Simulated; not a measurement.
**MgCO3: single-point calculation**

MgCO3 (R-3c, 10 atoms in the cell), computed with DFT PBE, scalar-relativistic, plane waves, PAW, no spin polarisation.

The structure derives from an entry of the Crystallography Open Database. It belongs to a series of runs on one base structure; here: structure reported for this formula (R-3c, No. 167). Figures and captions count atoms from 1; the log counts them from 0 in places.

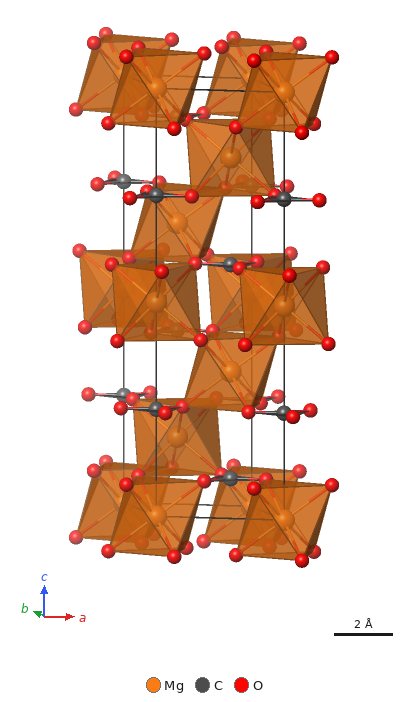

Fig. 1: The structure as given in the input (polyhedral view of the cell 3 times as large as that of the calculation, set on its symmetry axes, seen slightly off an axis; polyhedra are completed across the faces of the cell).

**The input**
```yaml
crystal:
  lattice:
    - [2.3175004879, 1.3380095305, 5.00767]
    - [-2.3175004879, 1.3380095305, 5.00767]
    - [0.0, -2.6760190611, 5.00767]
  atoms:
    - { symbol: Mg, position: [0.5, 0.5, 0.5] }
    - { symbol: Mg, position: [0.0, 0.0, 0.0] }
    - { symbol: C, position: [0.75, 0.75, 0.75] }
    - { symbol: C, position: [0.25, 0.25, 0.25] }
    - { symbol: O, position: [0.0274, 0.4726, 0.75] }
    - { symbol: O, position: [0.75, 0.0274, 0.4726] }
    - { symbol: O, position: [0.4726, 0.75, 0.0274] }
    - { symbol: O, position: [0.9726, 0.5274, 0.25] }
    - { symbol: O, position: [0.25, 0.9726, 0.5274] }
    - { symbol: O, position: [0.5274, 0.25, 0.9726] }
basis:
  ecutwfc: 420
kpoints:
  mp_grid: { grid: [6, 6, 6] }
hamiltonian:
  xc: pbe
scf:
  occupations: { method: gaussian, width: 0.1 }
  lower_state_search: "off"
output:
  forces: true
  stress: true
  eigenvalues: true
```

Machine: 1 thread of Intel Xeon @ 2.70GHz, 189 GiB of memory available, shared host.

Command:
```bash
dft run input.yaml --threads 1 --pin off --max-ram 2560MiB --backend cpu --events-out ev --progress --plain --runs-dir out
```

**Log**
```
Engine: dft, x86_64-unknown-linux-gnu
Pseudopotentials: kind: paw
Pseudopotential: Mg, paw, valence charge 10, recommended cutoff 420 eV (normal), Mg.paw
Pseudopotential: C, paw, valence charge 4, recommended cutoff 420 eV (normal), C.paw
Pseudopotential: O, paw, valence charge 6, recommended cutoff 420 eV (normal), O.paw
Functional definition: PBE
  parameter kappa = 0.804
  parameter beta = 0.06672455060314922
  exchange = pbe_x(kappa = kappa, mu = beta*pi^2/3)
  correlation = pbe_c(beta = beta)
Crystal: 10 atoms, lattice volume = 93.168 Å³
Basis set: ecut = 420 eV, 1865 PW (Γ), exchange–correlation on 80×80×80 points (8 copies of the dense FFT grid, shifted against one another)
Bands: 42, of which v1, the nominal top of the filled ones, is band 32 counted from 1 (31 counted from 0)
Symmetry: 12 space group operations
Space group: R-3c (ITA 167), of the structure as read, at distance tolerance 4.5e-5 Å
k-points: 32 of 216
Non-local potential: Mg, projectors of the file, l = 0: 3, l = 1: 2, l = 2: 1
Non-local potential: C, projectors of the file, l = 0: 2, l = 1: 2, l = 2: 1
Non-local potential: O, projectors of the file, l = 0: 2, l = 1: 2, l = 2: 1
PAW form: soft (Blöchl's): semilocal exchange-correlation on the pseudo side does not see the compensation charge
PAW one-centre angular grid: Mg, 110 points (default); XC on 64 Gauss nodes
PAW one-centre angular grid: C, 110 points (default); XC on 64 Gauss nodes
PAW one-centre angular grid: O, 110 points (default); XC on 64 Gauss nodes
Initial density: superposition of atomic densities (neutral atoms: chi_scale 0, normalization atom), corrected by the library's trained network
Initial wavefunctions: pseudopotential atomic-orbital guess
Functional: x = pbe(κ = 0.804, μ = 0.2195149727645171), c = pbe(β = 0.06672455060314922)
SCF iter   1: F=—  HF=-7759.573058 eV  |F-HF|=—  |Δ(HF+E_count)|=         —  Δρ=1.31e-3  dr2=2.27e-4  ethr=1.77e-3  ⟨swp⟩=6.1  Hψ=5813  notcnv=0  defer=38
preconditioner: auto → Resta (q_TF=auto, 2.563 Å⁻¹)  ε∞=3.2  [insulator: Δε(μ)=5.099 eV  Ē_g=17.901 eV  σ=0.100 eV  W_gap=1.00  n_scr=22 (ndim 8)  ℏωp=26.7 eV  f_vac=0.004  D(μ)=0.00/eV (n_scr^D=0)  ε∞_Penn≈3.2]
SCF iter   2: F=—  HF=-7759.574415 eV  |F-HF|=—  |Δ(HF+E_count)|=   1.36e-3  Δρ=7.10e-4  dr2=7.75e-5  ethr=3.55e-7  ⟨swp⟩=3.0  Hψ=3323  notcnv=0  defer=51
SCF iter   3: F=—  HF=-7759.575088 eV  |F-HF|=—  |Δ(HF+E_count)|=   6.73e-4  Δρ=3.22e-4  dr2=1.52e-5  ethr=1.21e-7  ⟨swp⟩=2.0  Hψ=2193  notcnv=0  defer=27
automatic band count: iteration 3 solves 41 bands in place of 42: the levels show a gap, and the empty bands left out lie too high to hold charge; the band table lists the bands solved (type scf.n_extra_bands for more)
SCF iter   4: F=—  HF=-7759.575265 eV  |F-HF|=—  |Δ(HF+E_count)|=   1.77e-4  Δρ=1.04e-4  dr2=3.51e-6  ethr=2.38e-8  ⟨swp⟩=2.0  Hψ=2055  notcnv=0  defer=27
SCF iter   5: F=—  HF=-7759.575277 eV  |F-HF|=—  |Δ(HF+E_count)|=   1.22e-5  Δρ=2.57e-5  dr2=2.81e-7  ethr=5.48e-9  ⟨swp⟩=2.0  Hψ=1991  notcnv=0  defer=27
SCF iter   6: F=-7759.575277 eV  HF=-7759.575277 eV  |F-HF|=5.75e-9  |Δ(HF+E_count)|=   1.32e-7  Δρ=6.96e-6  dr2=2.10e-8  ethr=1.56e-10  ⟨swp⟩=10.7  Hψ=5939  notcnv=0
SCF 1 converged in 6 iterations: F = -7759.575277 eV  dr2 = 2.10e-8
  greatest PAW one-centre occupation: 1.000 electrons in one spin orbital (limit 2), on the Mg atom at site 1 (counted from 0), in its partial waves of l = 0
```

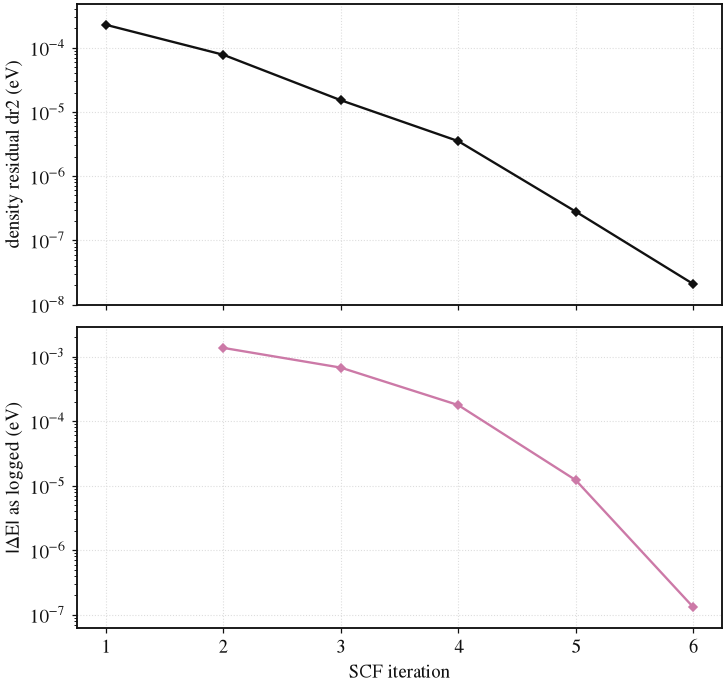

Fig. 2: Convergence of the self-consistent field: density residual dr2 and size of the energy change against the SCF iteration. The residual falls at every step.

```
SCF converged after 6 iterations
Free energy (F): -7759.575277 eV
Harris-Foulkes:  -7759.575277 eV  (|F-HF|=5.75e-9)
Internal energy: -7759.575277 eV  (E = F + TS)
E sigma→0 (E₀):  -7759.575277 eV
Fermi energy:    8.045362 eV
--- Per-component energies (eV) ---
  E_band       = -783.315148
  E_kinetic    = 1397.744554
  E_local      = -5326.307849  (includes V_loc(G=0)·N_el)
  E_nonlocal   = 533.624969
  E_hartree    = 1829.390420
  E_xc         = -597.326886
  E_vxc        = -759.452486  (∫ρ·V_xc dr)
  E_paw        = -1735.363918  (= ΣΔE_a)
  E_vpaw       = -287.712672  (= ΣTr[D̂ρ^β])
  E_aug_tail   = 0.015144  (compensation charges beyond the density's cutoff)
  E_ewald      = -3861.351711
  E_smearing   = -0.000000  (= −TS)
  E_closure    = 0.000000  (closes the sum)
  Σ components = -7759.575277   (vs F -7759.575277, Δ=0.00e0)
--- Forces (eV/Å), atoms counted from 1 ---
  atom   1  Mg     0.00000000    -0.00000000     0.00000000
  atom   2  Mg    -0.00000000     0.00000000    -0.00000000
  atom   3  C      0.00000000    -0.00000000    -0.00000000
  atom   4  C     -0.00000000     0.00000000     0.00000000
  atom   5  O      0.32804862    -0.00000000    -0.00000000
  atom   6  O     -0.16402431     0.28409844     0.00000000
  atom   7  O     -0.16402431    -0.28409844    -0.00000000
  atom   8  O     -0.32804862     0.00000000     0.00000000
  atom   9  O      0.16402431    -0.28409844    -0.00000000
  atom  10  O      0.16402431     0.28409844     0.00000000
  max |Σ_I F_I| component: 1.11e-16 eV/Å
--- Stress (GPa, compression-positive) ---
        6.238152      -0.000000      -0.000000
       -0.000000       6.238152       0.000000
       -0.000000       0.000000       3.106874
  P = ⅓ Tr σ = 5.1944 GPa (51.944 kbar)
--- Band table (eV; the first three rows and the last of 32) ---
  k-point 0: bands = ["-67.2417", "-67.2413", "-34.0144", "-34.0144", "-34.0107", "-34.0107", "-33.9802", "-33.9726", "-16.5526", "-16.0080", "-13.0420", "-13.0420", "-12.8660", "-12.8660", "-2.9083", "-2.7596", "-1.5230", "-0.9507", "-0.9507", "-0.5764", "-0.5764", "0.9866", "3.6350", "3.6350", "3.6425", "3.6425", "3.8149", "4.0826", "4.0826", "4.5947", "5.0542", "5.0542", "10.9429", "11.3889", "11.7931", "16.2559", "18.1523", "18.1523", "18.2227", "18.3694", "18.7487"]
  k-point 1: bands = ["-67.2417", "-67.2413", "-34.0142", "-34.0142", "-34.0110", "-34.0110", "-33.9797", "-33.9731", "-16.4892", "-16.0151", "-13.0799", "-13.0452", "-12.9338", "-12.8969", "-2.7601", "-2.6359", "-1.3806", "-0.9839", "-0.8294", "-0.6529", "-0.4687", "0.8692", "3.2594", "3.2959", "3.7453", "3.7575", "3.8047", "3.9345", "4.1700", "4.8152", "4.8372", "5.0107", "10.9939", "11.3902", "12.2880", "16.5782", "17.3242", "17.3641", "17.5792", "18.4560", "18.4698"]
  k-point 2: bands = ["-67.2416", "-67.2414", "-34.0138", "-34.0136", "-34.0119", "-34.0117", "-33.9782", "-33.9744", "-16.3317", "-16.0547", "-13.1548", "-13.0790", "-13.0423", "-12.9634", "-2.4461", "-2.3739", "-1.1465", "-0.7872", "-0.7787", "-0.5654", "-0.2823", "0.4866", "2.6783", "2.8146", "3.2933", "3.5247", "3.8847", "3.9192", "4.4362", "4.5097", "5.1372", "5.2321", "11.1575", "11.3801", "13.3872", "16.0130", "16.4876", "16.5768", "17.3462", "17.9876", "18.2408"]
  k-point 31: bands = ["-67.2415", "-67.2415", "-34.0125", "-34.0125", "-34.0125", "-34.0125", "-33.9764", "-33.9764", "-16.2884", "-16.2884", "-12.9561", "-12.9561", "-12.9561", "-12.9561", "-3.0066", "-3.0066", "-0.7282", "-0.7282", "-0.7282", "-0.7282", "-0.0742", "-0.0742", "3.5965", "3.5965", "3.5965", "3.5965", "4.1784", "4.1784", "4.5200", "4.5200", "4.5200", "4.5200", "10.6915", "10.6915", "14.1451", "14.1451", "17.9772", "17.9772", "17.9772", "17.9772", "18.0673"]
```

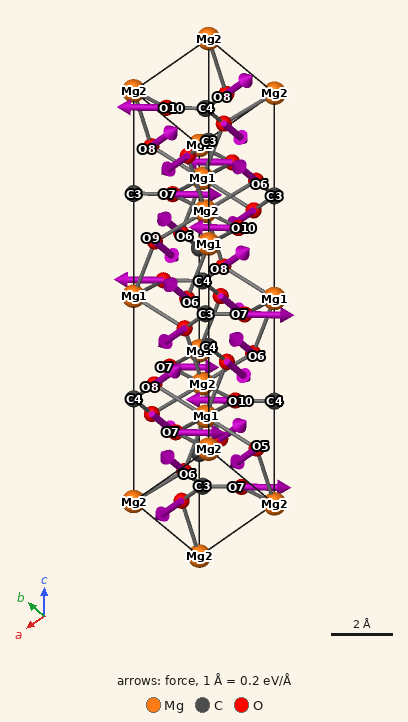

Fig. 3: Forces on the atoms as pink arrows (ball-and-stick view of the cell 3 times as large as that of the calculation, set on its symmetry axes, seen at an oblique angle; atoms are numbered from 1 in the order of the input). The largest act on all 6 O atoms (0.33 eV/Å). The geometry is not a stationary point of this energy.

**Key numbers**

- outcome: converged
- space group (tolerance 0.01 Å): R-3c (167)
- electrons treated: 64
- free energy: −7759.5753 eV
- Fermi energy: 8.045 eV
- gap on the k-point mesh: 5.10 eV
- pressure: 5.19 GPa
- largest force (length of the vector): 0.328 eV/Å
- wall time: 6.5 s
- peak memory: 0.42 GiB
